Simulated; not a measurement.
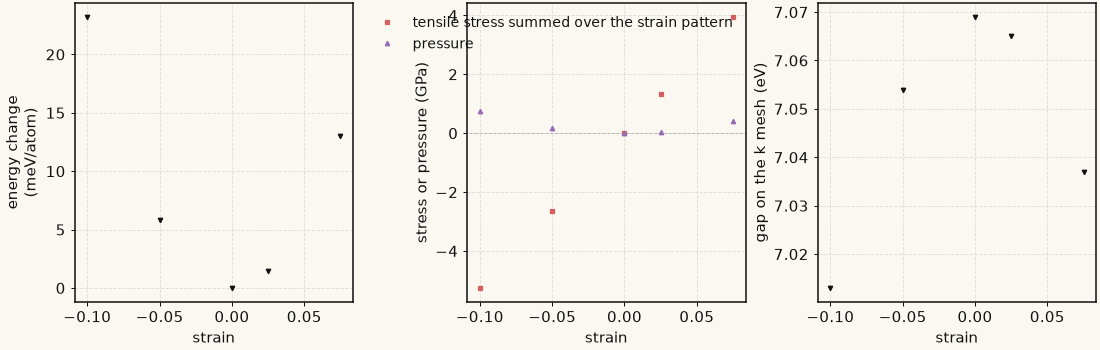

The figure shows the energy change, tensile stress summed over the strain pattern, pressure and gap on the k mesh against strain for CaF₂, space group Pmc2_1 (No. 26).

Structure:
```
CELL_PARAMETERS angstrom
3.47266 0.00000 0.00000
0.00000 4.12569 0.00000
0.00000 0.00000 5.89498
ATOMIC_POSITIONS crystal
Ca 0.00000 0.14445 0.70230
Ca 0.00000 0.85555 0.20230
F 0.50000 0.08983 0.97976
F 0.00000 0.63293 0.85095
F 0.00000 0.36707 0.35095
F 0.50000 0.91017 0.47976
```

Calculation: homogeneous strain of a crystal along one Voigt pattern with engineering shear, fractional coordinates fixed, by plane-wave density functional theory with PAW datasets, free energies less that of the undisturbed cell, pressure positive in compression; scalar-relativistic. Level: r2SCAN, no spin polarisation.

```tsv
setting	value
wave cutoff	500 eV
k mesh	8×6×4
occupations	Gaussian
smearing width	0.05 eV
k shift	(0, 0, 0) (mesh steps)
start	relaxed
strain pattern	(0, 0, 0, 1, 0, 0) (xx yy zz yz xz xy with engineering shear)
```

> Is the given structure stable along this path?

Yes: the energy rises on both sides of the starting structure, which is therefore a minimum along this path.

> How does the tensile stress summed over the strain pattern vary with strain?

It rises from −5.256 GPa at strain −0.100 to 3.946 GPa at 0.075, and changes sign near 0.000.

> Read off the course of the pressure.

It goes from 0.736 GPa at strain −0.100 to 0.415 GPa at 0.075, not monotonically, with a low of 0.003 GPa at 0.000.

Run times: 5 of the runs behind this (r2SCAN single point; inputs of 6 atoms) took 25 to 40 s of wall time each (median 27 s), on one thread of Intel Xeon Platinum 8488C (Sapphire Rapids). Launch command: `dft run input.yaml --threads 1 --pin off --max-ram 2560MiB --backend cpu --events-out ev --progress --plain --runs-dir out`. The hosts were shared with other jobs. The program was a development build.
